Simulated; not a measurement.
Input file:

```
crystal:
  lattice:
    - [-6.6546593089, 0.0, -3.843761043]
    - [6.6546593089, 0.0, -3.843761043]
    - [0.0, -6.6546593089, 3.843761043]
  atoms:
    - { symbol: Si, position: [0.5712468005, 0.25, 0.3212468005] }
    - { symbol: Si, position: [0.3212468005, 0.5, 0.8212468005] }
    - { symbol: Si, position: [0.0712468005, 0.75, 0.3212468005] }
    - { symbol: Si, position: [0.8212468005, 0.0, 0.8212468005] }
    - { symbol: Si, position: [0.1787531995, 1.0, 0.1787531995] }
    - { symbol: Si, position: [0.9287531995, 0.25, 0.6787531995] }
    - { symbol: Si, position: [0.6787531995, 0.5, 0.1787531995] }
    - { symbol: Si, position: [0.4287531995, 0.75, 0.6787531995] }
    - { symbol: Si, position: [0.5, 0.3212468005, 0.8212468005] }
    - { symbol: Si, position: [0.25, 0.5712468005, 0.3212468005] }
    - { symbol: Si, position: [1.0, 0.8212468005, 0.8212468005] }
    - { symbol: Si, position: [0.75, 0.0712468005, 0.3212468005] }
    - { symbol: Si, position: [0.5, 0.6787531995, 0.1787531995] }
    - { symbol: Si, position: [0.25, 0.9287531995, 0.6787531995] }
    - { symbol: Si, position: [1.0, 0.1787531995, 0.1787531995] }
    - { symbol: Si, position: [0.75, 0.4287531995, 0.6787531995] }
basis:
  ecutwfc: 500
kpoints:
  mp_grid: { grid: [4, 4, 4] }
hamiltonian:
  xc: r2scan
scf:
  occupations: { method: gaussian, width: 0.05 }
output:
  forces: true
  stress: true
  eigenvalues: true
  write_density: true
  write_potential: true
  elf: true
  volumetric_format: npy
```

Run with:

```sh
dft run input.yaml --threads 2 --pin off --max-ram 5120MiB --backend cpu --events-out ev --progress --plain --runs-dir out
```

Space group I4/mmm; a structure from a database of computed crystals, not necessarily the ambient phase.

Level of theory: DFT r2SCAN, scalar-relativistic, plane waves, PAW.

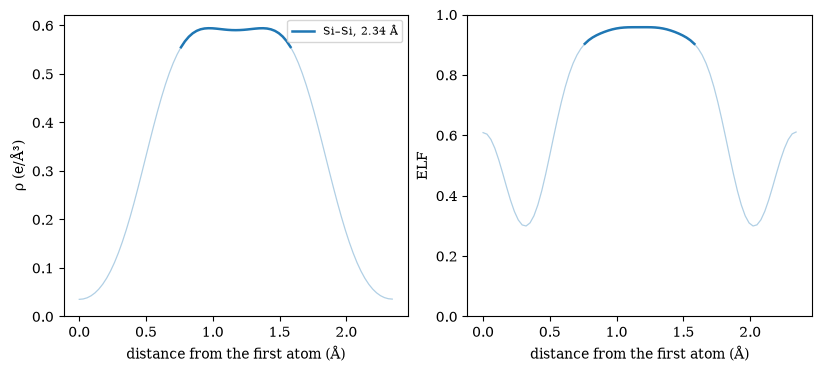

Si. Valence electron density and ELF along straight lines between neighbouring atoms. Thin, pale parts lie inside the atomic spheres.

Core electrons are frozen (PAW), and the valence fields are smoothed inside the atomic spheres.

**What kind of bonding do the profiles show?**

Si–Si (2.34 Å): ρ is about 0.59 e/Å³ halfway; the ELF peaks at about 0.95 between the atoms, as expected for a covalent bond.

The r2SCAN single point behind this (16 atoms in its input) took 9.2 s on 2 threads of Intel Xeon 6975P-C (Granite Rapids), with a peak memory of 1.6 GiB. The host was shared, so the time is rough. The program was a development build.
